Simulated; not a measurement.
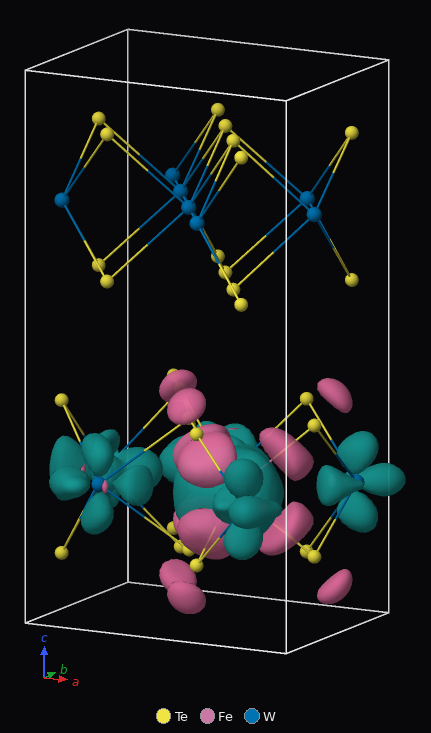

FeTe₂₈W₁₃ (cell charge −1, with a compensating background) (cell with a defect). Isosurfaces of the spin density at +0.005 (teal) and −0.005 e/Å³ (pink), seen slightly off an axis. Sticks mark near contacts.

Spin-polarised.

Computed with an electronic-structure code, DFT PBE+D3(BJ), scalar-relativistic, plane waves, PAW.

```cif
data_structure
_symmetry_space_group_name_H-M 'P 1'
_symmetry_Int_Tables_number 1
_cell_length_a 9.2599
_cell_length_b 9.2599
_cell_length_c 13.7428
_cell_angle_alpha 90.000
_cell_angle_beta 90.000
_cell_angle_gamma 120.000
_cell_volume 1020.51
loop_
_atom_site_label
_atom_site_type_symbol
_atom_site_fract_x
_atom_site_fract_y
_atom_site_fract_z
_atom_site_occupancy
Te1 Te 0.66667 0.33333 0.88464 1
Te2 Te 0.23876 0.19098 0.88310 1
Te3 Te 0.80902 0.04779 0.88310 1
Te4 Te 0.52389 0.61802 0.88254 1
Te5 Te 0.09413 0.47611 0.88254 1
Te6 Te 0.38198 0.90587 0.88254 1
Te7 Te 0.95221 0.76124 0.88310 1
Te8 Te 0.90297 0.52173 0.13134 1
Te9 Te 0.47827 0.38124 0.13134 1
Te10 Te 0.04560 0.23883 0.11193 1
Te11 Te 0.76117 0.80677 0.11193 1
Te12 Te 0.33333 0.66667 0.10756 1
Te13 Te 0.61876 0.09703 0.13134 1
Te14 Te 0.19323 0.95440 0.11193 1
Te15 Te 0.90297 0.52173 0.36866 1
Te16 Te 0.47827 0.38124 0.36866 1
Te17 Te 0.04560 0.23883 0.38807 1
Te18 Te 0.76117 0.80677 0.38807 1
Te19 Te 0.33333 0.66667 0.39244 1
Te20 Te 0.61876 0.09703 0.36866 1
Te21 Te 0.19323 0.95440 0.38807 1
Te22 Te 0.66667 0.33333 0.61536 1
Te23 Te 0.23876 0.19098 0.61690 1
Te24 Te 0.80902 0.04779 0.61690 1
Te25 Te 0.52389 0.61802 0.61746 1
Te26 Te 0.09413 0.47611 0.61746 1
Te27 Te 0.38198 0.90587 0.61746 1
Te28 Te 0.95221 0.76124 0.61690 1
Fe1 Fe 0.66667 0.33333 0.25000 1
W1 W 0.21388 0.17476 0.25000 1
W2 W 0.82524 0.03912 0.25000 1
W3 W 0.52214 0.64258 0.25000 1
W4 W 0.12044 0.47786 0.25000 1
W5 W 0.35742 0.87956 0.25000 1
W6 W 0.96088 0.78612 0.25000 1
W7 W 0.90222 0.52255 0.75000 1
W8 W 0.47745 0.37967 0.75000 1
W9 W 0.04758 0.23765 0.75000 1
W10 W 0.76235 0.80993 0.75000 1
W11 W 0.33333 0.66667 0.75000 1
W12 W 0.62033 0.09778 0.75000 1
W13 W 0.19007 0.95242 0.75000 1
```

Which atoms carry the moments, and with what signs?

Answer. The largest spin moments sit on Fe: +1.3 μB in one cell of 42 atoms: a single local moment. The cell of the calculation (42 atoms) carries 1.5 μB of net spin moment.

Run time: the PBE+D3(BJ) relaxation behind this (42 atoms in its input) took 7.5 min (wall time) on 4 threads of virtual AMD Turin (Zen 5), with a peak memory of 7.2 GiB. Launch command: `dft run input.yaml --threads 4 --pin off --max-ram 10240MiB --backend cpu --events-out ev --progress --plain --runs-dir out`. The host was shared with other jobs. The program was a development build.
